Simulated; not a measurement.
Single-point calculation, with input and output: Pt (charge +1) (part 1 of 2)

- system: Pt (defect cell, 26 atoms in the cell, total charge +1)
- method: DFT, PBE, plane waves, PAW, no spin polarisation

The structure derives from a Materials Project entry. Figures and captions count atoms from 1; the log counts them from 0 in places.

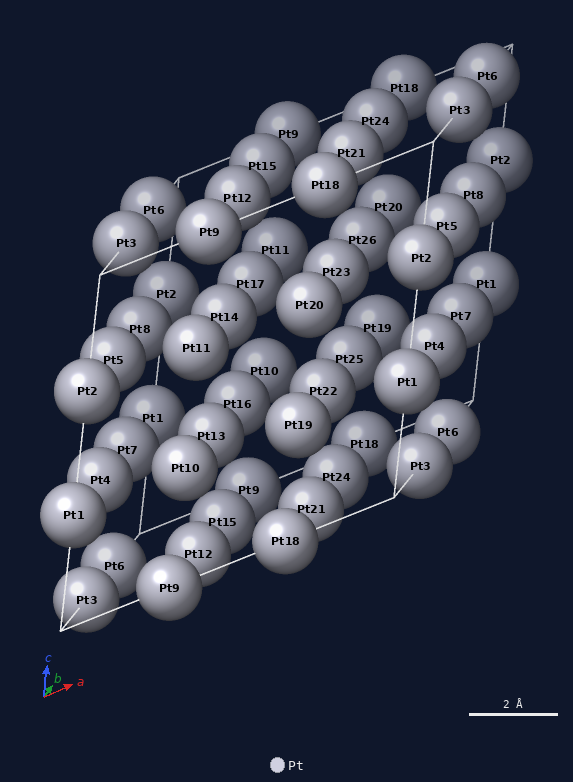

*The structure (spheres-only view of the cell of the calculation, seen slightly off an axis; atoms are numbered from 1 in the order of the input).*

**Results in brief**

```tsv
quantity	value
outcome	converged
electrons treated	467
free energy	−325619.1051 eV
Fermi energy	21.171 eV
gap on the k-point mesh	none (metallic)
largest force (length of the vector)	0.014 eV/Å
hardware	4 threads of AMD EPYC (Zen 3), 189 GiB of memory available, shared host
wall time	31 s (CPU time 1.9 min)
peak memory	2.3 GiB
```

**Remarks**

Settings noted for this run: basis.ecutwfc set to 29.4 Ry (from 420); total_charge set to 1. These settings are looser than, or depart from, a standard set-up, so the numbers are not reference values for this system. The program warns: the cutoff is below the recommended one. Spin–orbit coupling is left out, which matters for Pt.

**Input file**
```yaml
crystal:
  lattice:
    - [0.0, 5.9553460791, 5.9553460791]
    - [5.9553460791, 0.0, 5.9553460791]
    - [5.9553460791, 5.9553460791, 0.0]
  atoms:
    - { symbol: Pt, position: [0.0, 0.0, 0.3259801439] }
    - { symbol: Pt, position: [0.0, 0.0, 0.6740198561] }
    - { symbol: Pt, position: [0.0, 0.3259801439, 0.0] }
    - { symbol: Pt, position: [0.0001298885, 0.3332900372, 0.3332900372] }
    - { symbol: Pt, position: [0.0, 0.3259801439, 0.6740198561] }
    - { symbol: Pt, position: [0.0, 0.6740198561, 0.0] }
    - { symbol: Pt, position: [0.0, 0.6740198561, 0.3259801439] }
    - { symbol: Pt, position: [-0.0001298885, 0.6667099628, 0.6667099628] }
    - { symbol: Pt, position: [0.3259801439, 0.0, 0.0] }
    - { symbol: Pt, position: [0.3332900372, 0.0001298885, 0.3332900372] }
    - { symbol: Pt, position: [0.3259801439, 0.0, 0.6740198561] }
    - { symbol: Pt, position: [0.3332900372, 0.3332900372, 0.0001298885] }
    - { symbol: Pt, position: [0.3332900372, 0.3332900372, 0.3332900372] }
    - { symbol: Pt, position: [0.332131203, 0.332131203, 0.667868797] }
    - { symbol: Pt, position: [0.3259801439, 0.6740198561, 0.0] }
    - { symbol: Pt, position: [0.332131203, 0.667868797, 0.332131203] }
    - { symbol: Pt, position: [0.332131203, 0.667868797, 0.667868797] }
    - { symbol: Pt, position: [0.6740198561, 0.0, 0.0] }
    - { symbol: Pt, position: [0.6740198561, 0.0, 0.3259801439] }
    - { symbol: Pt, position: [0.6667099628, -0.0001298885, 0.6667099628] }
    - { symbol: Pt, position: [0.6740198561, 0.3259801439, 0.0] }
    - { symbol: Pt, position: [0.667868797, 0.332131203, 0.332131203] }
    - { symbol: Pt, position: [0.667868797, 0.332131203, 0.667868797] }
    - { symbol: Pt, position: [0.6667099628, 0.6667099628, -0.0001298885] }
    - { symbol: Pt, position: [0.667868797, 0.667868797, 0.332131203] }
    - { symbol: Pt, position: [0.6667099628, 0.6667099628, 0.6667099628] }
basis:
  ecutwfc: "29.4 Ry"
  xc_grid: 2
kpoints:
  mp_grid: { grid: [4, 4, 4], shift: [0.0, 0.0, 0.0] }
hamiltonian:
  xc: pbe
scf:
  occupations: { method: gaussian, width: 0.1 }
output:
  forces: true
  eigenvalues: true
total_charge: 1
```

Run as:
```bash
dft run input.yaml --threads 4 --pin off --max-ram 8192MiB --backend cpu --events-out ev --progress --plain --runs-dir out
```

**Log**
```
Warning: basis.ecutwfc = 400.00737781602356 eV is below the records' recommended 420 eV, and the density's cutoff is lower with it unless basis.ecutrho_ratio is high enough to keep the records' density cutoff: compare with a run at a higher cutoff
Engine: dft, x86_64-unknown-linux-gnu
Pseudopotentials: kind: paw
Pseudopotential: Pt, paw, valence charge 18, recommended cutoff 420 eV (normal), Pt.paw
Functional definition: PBE
  parameter kappa = 0.804
  parameter beta = 0.06672455060314922
  exchange = pbe_x(kappa = kappa, mu = beta*pi^2/3)
  correlation = pbe_c(beta = beta)
Crystal: 26 atoms, lattice volume = 422.426 Å³
Basis set: ecut = 400.00737781602356 eV, 7727 PW (Γ), exchange–correlation on 120×120×120 points (8 copies of the dense FFT grid, shifted against one another)
Bands: 281, of which v1, the nominal top of the filled ones, is band 234 counted from 1 (233 counted from 0)
Symmetry: 48 space group operations
Space group: Fm-3m (ITA 225), of the structure as read, at distance tolerance 7.5e-5 Å
k-points: 8 of 64
Non-local potential: Pt, projectors of the file, l = 0: 3, l = 1: 2, l = 2: 2, l = 3: 1
PAW form: soft (Blöchl's): semilocal exchange-correlation on the pseudo side does not see the compensation charge
PAW one-centre angular grid: Pt, 590 points (default); XC on 64 Gauss nodes
Initial density: superposition of atomic densities (neutral atoms scaled as one to the charged cell's electrons: chi_scale 0, normalization atom), corrected by the library's trained network
Initial wavefunctions: pseudopotential atomic-orbital guess
Functional: x = pbe(κ = 0.804, μ = 0.2195149727645171), c = pbe(β = 0.06672455060314922)
SCF iter   1: F=—  HF=-325619.184792 eV  |F-HF|=—  |Δ(HF+E_count)|=         —  Δρ=9.68e-3  dr2=4.13e-1  ethr=1.77e-3  ⟨swp⟩=5.1  Hψ=7223  notcnv=0  defer=167
preconditioner: auto → Kerker (q_TF=auto, 2.774 Å⁻¹)  [metal: Δε(μ)=0.028 eV  Ē_g=8.010 eV  σ=0.100 eV  W_gap=0.16  n_scr=168 (ndim 8)  ℏωp=29.1 eV  f_vac=0.009  D(μ)=44.21/eV (n_scr^D=608)]
SCF iter   2: F=—  HF=-325619.119118 eV  |F-HF|=—  |Δ(HF+E_count)|=   6.57e-2  Δρ=4.26e-3  dr2=1.02e-1  ethr=8.85e-5  ⟨swp⟩=2.1  Hψ=3078  notcnv=0  defer=172
SCF iter   3: F=—  HF=-325619.106155 eV  |F-HF|=—  |Δ(HF+E_count)|=   1.30e-2  Δρ=7.60e-4  dr2=8.95e-3  ethr=2.18e-5  ⟨swp⟩=2.0  Hψ=2985  notcnv=0  defer=172
SCF iter   4: F=—  HF=-325619.105647 eV  |F-HF|=—  |Δ(HF+E_count)|=   5.08e-4  Δρ=2.14e-4  dr2=1.12e-3  ethr=1.92e-6  ⟨swp⟩=2.0  Hψ=2690  notcnv=0  defer=172
SCF iter   5: F=—  HF=-325619.105545 eV  |F-HF|=—  |Δ(HF+E_count)|=   1.02e-4  Δρ=8.49e-5  dr2=1.07e-4  ethr=2.39e-7  ⟨swp⟩=2.0  Hψ=2949  notcnv=0  defer=172
SCF iter   6: F=—  HF=-325619.105525 eV  |F-HF|=—  |Δ(HF+E_count)|=   1.98e-5  Δρ=3.99e-5  dr2=2.17e-5  ethr=2.30e-8  ⟨swp⟩=2.0  Hψ=2985  notcnv=0  defer=172
SCF iter   7: F=—  HF=-325619.105136 eV  |F-HF|=—  |Δ(HF+E_count)|=   3.89e-4  Δρ=1.35e-5  dr2=1.29e-6  ethr=4.66e-9  ⟨swp⟩=2.1  Hψ=3006  notcnv=0  defer=172
SCF iter   8: F=-325619.105137 eV  HF=-325619.105137 eV  |F-HF|=2.29e-8  |Δ(HF+E_count)|=   1.29e-6  Δρ=3.80e-6  dr2=6.37e-8  ethr=2.14e-11  ⟨swp⟩=9.2  Hψ=11089  notcnv=0
SCF 1 converged in 8 iterations: F = -325619.105137 eV  dr2 = 6.37e-8
  greatest PAW one-centre occupation: 1.000 electrons in one spin orbital (limit 2), on the Pt atom at site 24 (counted from 0), in its partial waves of l = 0
SCF converged after 8 iterations
Free energy (F): -325619.105137 eV
Harris-Foulkes:  -325619.105137 eV  (|F-HF|=2.29e-8)
Internal energy: -325618.878067 eV  (E = F + TS)
E sigma→0 (E₀):  -325618.991602 eV
Entropy (-TS):   -0.227071 eV (-8.733 meV/atom)
Fermi energy:    21.170604 eV
--- Per-component energies (eV) ---
  E_band       = -4281.191793
  E_kinetic    = 16517.170701
  E_local      = -41774.816805  (includes V_loc(G=0)·N_el)
  E_nonlocal   = 5185.810288
  E_hartree    = 15559.434897
  E_xc         = -6781.762368
  E_vxc        = -7841.086227  (∫ρ·V_xc dr)
  E_paw        = -245794.478330  (= ΣΔE_a)
  E_vpaw       = -7487.116138  (= ΣTr[D̂ρ^β])
  E_aug_tail   = 0.005284  (compensation charges beyond the density's cutoff)
  E_ewald      = -68530.241733
  E_smearing   = -0.227071  (= −TS)
  E_closure    = 0.000000  (closes the sum)
  E_deformation_potential = 26.870011  (in the stress; not in F)
  Σ components = -325619.105137   (vs F -325619.105137, Δ=0.00e0)
--- Forces (eV/Å), atoms counted from 1 ---
  atom   1  Pt    -0.00978002    -0.00978002    -0.00000000
  atom   2  Pt     0.00978002     0.00978002     0.00000000
  atom   3  Pt    -0.00978002     0.00000000    -0.00978002
  atom   4  Pt     0.00083092    -0.00083092    -0.00083092
  atom   5  Pt     0.00000000     0.00978002    -0.00978002
  atom   6  Pt     0.00978002    -0.00000000     0.00978002
  atom   7  Pt    -0.00000000    -0.00978002     0.00978002
  atom   8  Pt    -0.00083092     0.00083092     0.00083092
  atom   9  Pt    -0.00000000    -0.00978002    -0.00978002
  atom  10  Pt    -0.00083092     0.00083092    -0.00083092
  atom  11  Pt     0.00978002    -0.00000000    -0.00978002
  atom  12  Pt    -0.00083092    -0.00083092     0.00083092
  atom  13  Pt     0.00083092     0.00083092     0.00083092
  atom  14  Pt    -0.00000000    -0.00000000    -0.00130645
  atom  15  Pt     0.00978002    -0.00978002     0.00000000
  atom  16  Pt     0.00000000    -0.00130645     0.00000000
  atom  17  Pt     0.00130645     0.00000000     0.00000000
  atom  18  Pt     0.00000000     0.00978002     0.00978002
  atom  19  Pt    -0.00978002     0.00000000     0.00978002
  atom  20  Pt     0.00083092    -0.00083092     0.00083092
  atom  21  Pt    -0.00978002     0.00978002    -0.00000000
  atom  22  Pt    -0.00130645    -0.00000000     0.00000000
  atom  23  Pt    -0.00000000     0.00130645     0.00000000
  atom  24  Pt     0.00083092     0.00083092    -0.00083092
  atom  25  Pt    -0.00000000    -0.00000000     0.00130645
  atom  26  Pt    -0.00083092    -0.00083092    -0.00083092
  max |Σ_I F_I| component: 1.36e-17 eV/Å
--- Band table (eV; the first three rows and the last of 8) ---
```
